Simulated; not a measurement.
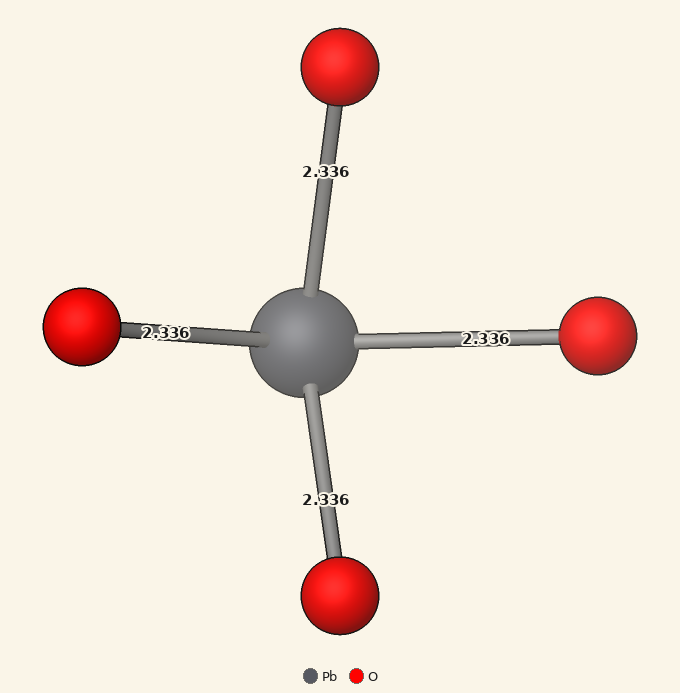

The surroundings of site Pb1 (at 0.000, 0.500, 0.244) in PbO (P4/nmm), with bond lengths in Å.

Origin of the cell: coordinates from a relaxation at fixed volume with the program, DFT PBE+D3(BJ), scalar-relativistic, plane waves, PAW.

```
CELL_PARAMETERS angstrom
4.02472 0.00000 0.00000
0.00000 4.02472 0.00000
0.00000 0.00000 4.86671
ATOMIC_POSITIONS crystal
Pb 0.00000 0.50000 0.24377
Pb 0.50000 0.00000 0.75623
O 0.00000 0.00000 0.00000
O 0.50000 0.50000 0.00000
```

Bond valence s = exp((R0 − d)/b), R0 fitted to published crystal structures with b = 0.37 Å; R0 in Å: Pb2+–O 2.108.

> Calculate the bond-valence sum of Pb1 from the bonds drawn.

4 × 0.540 = 2.16 v.u., against a formal valence of 2: overbonded (bonds short for this ion) by 0.16.

> And over the whole structure?

| site | x, y, z | formal valence | bond-valence sum | difference |
| --- | --- | --- | --- | --- |
| Pb1 | 0.000, 0.500, 0.244 | +2 | 2.18 | 0.18 |
| O1 | 0.000, 0.000, 0.000 | −2 | 2.18 | 0.18 |

These sums include all anions within 5 Å. The global instability index (root mean square of the differences over all atoms) is 0.18 v.u.: moderate strain, common in real structures. Cells relaxed with PBE tend to have slightly long bonds, which would lower such sums; a cell held at other lengths needn't follow.

A run of the PBE+D3(BJ) fixed-volume relaxation behind this (4 atoms in its input) took 38 s of wall time on one thread of Arm Neoverse V2. Launch command: `dft run input.yaml --threads 1 --pin off --max-ram 2560MiB --backend cpu --events-out ev --progress --plain --runs-dir out`. The host was shared, so the time is rough. The program was a development build.
